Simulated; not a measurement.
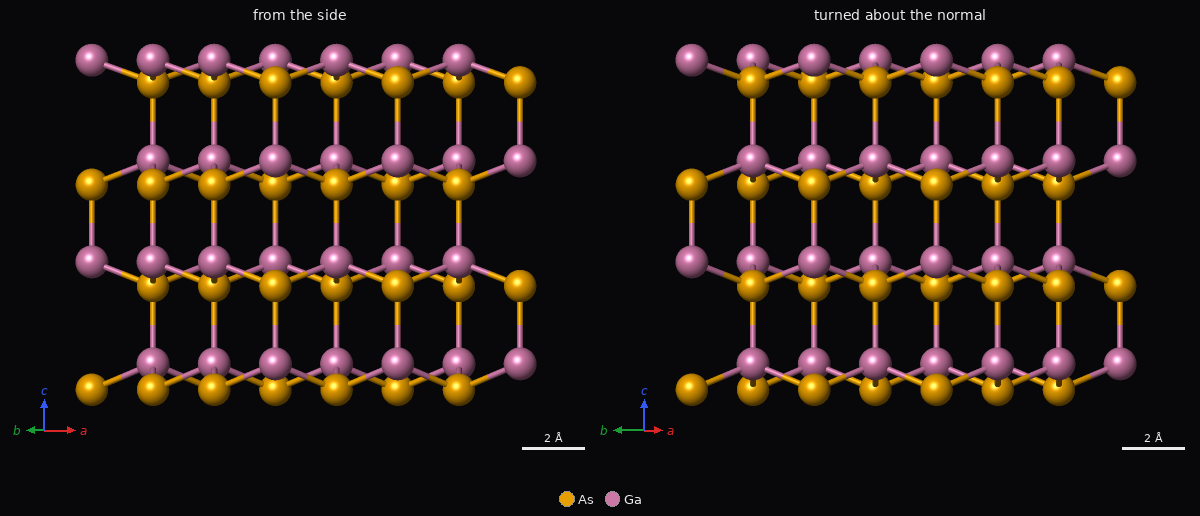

A ball-and-stick picture of a periodic slab, seen from the side and turned about the normal. The surface normal points up in side views; the vacuum is left out. 3×3 cells are drawn in the plane, with atoms at the edges repeated.

The cell holds 4 Ga, 4 As. The slab was cut from bulk GaAs (P6_3mc).

Q: Which elements lie outermost on each side?

A: The top face ends in Ga, the bottom face in As. The faces differ, so the slab can carry a dipole.

Q: Give the thickness from the bottom atom to the top atom.

A: About 11 Å from the lowest to the highest atom.

Q: What is the order of the atomic planes, starting from the top?

A: Eight planes: Ga / As / Ga / As / Ga / As / Ga / As.

Q: What is the orientation of the surface?

A: (0 0 1).

All computed values are from DFT PBEsol, scalar-relativistic, plane waves, PAW. Settings: E_cut = 420 eV, k-mesh 9×9×1, Gaussian smearing of 0.05 eV, no spin polarisation.

Q: How much energy takes an electron from the Fermi level to the vacuum on each side?

A: 3.61 eV at the top and 5.96 eV at the bottom.

Starting structure: a structure based on an entry of the Materials Project, from which, or from its relaxed cell, a slab was cut. The atoms were relaxed in a fixed cell with DFT PBEsol, scalar-relativistic, plane waves, PAW.

The PBEsol relaxation behind this (8 atoms in its input) took 1.9 min of wall time on one thread of Intel Xeon Platinum 8259CL (Skylake/Cascade Lake), with a peak memory of 0.7 GiB. Launch command: `dft run input.yaml --threads 1 --pin off --max-ram 2560MiB --backend cpu --events-out ev --progress --plain --runs-dir out`. The host was shared with other jobs. The program was a development build.
